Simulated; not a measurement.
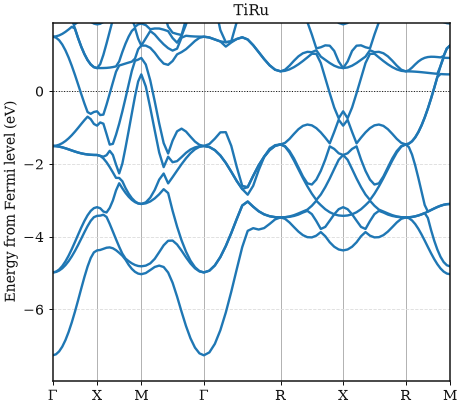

Band structure. Energies are counted from the Fermi level. The path runs straight from each named point to the next.

**What lattice type does the k path imply?**

A simple cubic lattice: the path Γ–X–M–Γ–R–X–R–M runs through the special points of its Brillouin zone.

System: TiRu, space group Pm-3m, 2 atoms in the cell.

DFT, PBEsol, all-electron LAPW, scalar-relativistic, no spin polarisation, 12×12×12 k mesh, Fermi-Dirac smearing of 0.05 eV.

**Metal, semiconductor or insulator?**

A metal: 3 bands cross the Fermi level along this path.

Time and hardware: the run behind this (2 atoms in its input) took 32 s (wall time) on one thread of Arm Neoverse V2, with a peak memory of 0.46 GiB. The host was shared, so the time is rough. The program was a development build.
